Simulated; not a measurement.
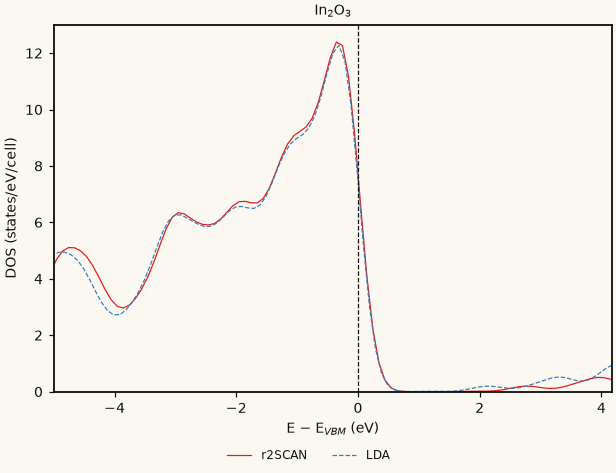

Total densities of states of corundum-type In$_{2}$O$_{3}$, space group R-3c, 10 atoms in the primitive cell (a = 5.487 Å, c = 14.510 Å (hexagonal axes)), by two methods on the same cell. The DOS curves are built from the levels of the k mesh with Gaussians 0.55 eV wide, which also blur the band edges; ripples of that width can come from the mesh. Each is counted from its own valence-band top.

Question: How do the methods compare?

Answer: r2SCAN gives a gap of 1.88 eV and LDA gives a gap of 1.18 eV.

Settings. r2SCAN: built-in PAW, no spin polarisation, no spin-orbit coupling, 6×6×6 k mesh, 500 eV cutoff, Fermi-Dirac smearing of 0.05 eV. LDA: built-in PAW, no spin polarisation, no spin-orbit coupling, 6×6×6 k mesh, 420 eV cutoff, Fermi-Dirac smearing of 0.05 eV.

Gaps are the smallest over all k points computed. The PAW data sets were made with another functional. LDA, GGA and most meta-GGA functionals understate gaps. The usual form of In2O3 is bixbyite.

Wall times with 10 atoms in the input: r2SCAN band structure, 13 s on 4 threads of Intel Xeon Platinum 8375C (Ice Lake); LDA band structure, 19 s on 4 threads of Arm Neoverse V1. This isn't a like-for-like benchmark. The hosts were shared, and the program was a development build.
